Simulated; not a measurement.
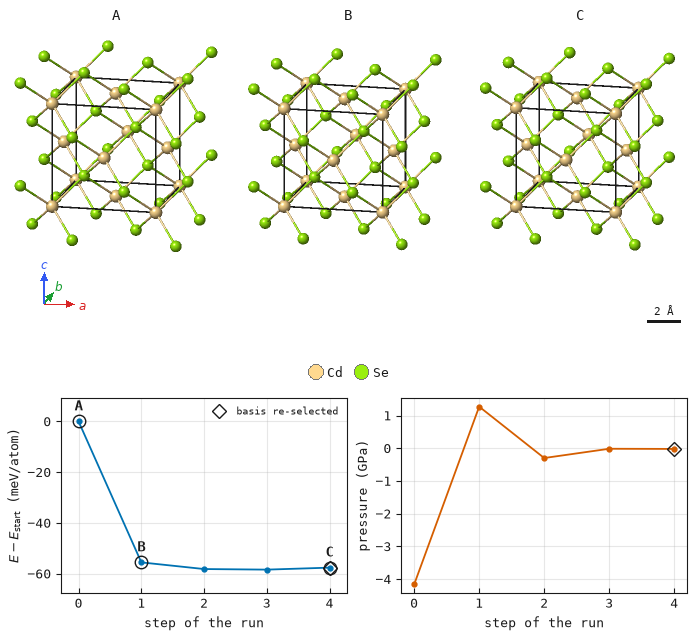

Frames of a relaxation of crystalline CdSe (a generated structure, set up in F-43m), marked on the history of the run. A ball-and-stick model of the conventional cell (4 times the calculation's cell), seen slightly off an axis. Lengths and directions refer to the drawn axes.

Case: Hg → Cd on all its sites, cell and atoms relaxed.

These are results of an electronic-structure code, DFT PBE, scalar-relativistic, plane waves, PAW, not measurements.

Input
```yaml
crystal:
  lattice:
    - [0.0, 3.229232033, 3.229232033]
    - [3.229232033, 0.0, 3.229232033]
    - [3.229232033, 3.229232033, 0.0]
  atoms:
    - { symbol: Cd, position: [0.0, 0.0, 0.0] }
    - { symbol: Se, position: [0.75, 0.75, 0.75] }
basis:
  ecutwfc: 420
kpoints:
  mp_grid: { grid: [10, 10, 10] }
hamiltonian:
  xc: pbe
scf:
  occupations: { method: gaussian, width: 0.01 }
output:
  forces: true
  stress: true
  eigenvalues: true
relax:
  adjacent_minimum: "off"
  f_tol: 0.01
  max_steps: 60
  cell: { stress_tol: 0.1 }
```

Command:
```bash
dft run input.yaml --threads 1 --pin off --max-ram 1331MiB --backend cpu --events-out ev --progress --plain --runs-dir out
```

What happens along the run?

Answer. After 3 accepted moves (4 points after the start) the energy has fallen by 57.6 meV per atom. All forces vanish by symmetry, so only the cell relaxes. Pressure: −4.16 GPa at the start and −0.02 GPa at the end. At 1 point the geometry stayed and the basis and grid were re-selected for the new cell (energy shift of 0.8 meV per atom at most each time). The atoms keep their places relative to the cell (all moves are under 0.005 Å). The volume changes by −11.7 %, with a = b = c 6.458 → 6.197 Å (−4.1 %). Some distances before and after: Cd1–Se2 2.797 → 2.683 Å. The space group stays F-43m (No. 216). The run took about 60 core-seconds on a shared host. Energy changes below include the shifts from bases selected anew. From step 0 to 1: volume −14.0 %, energy −55.5 meV per atom. From step 1 to 4: volume +2.7 %, energy −2.1 meV per atom.
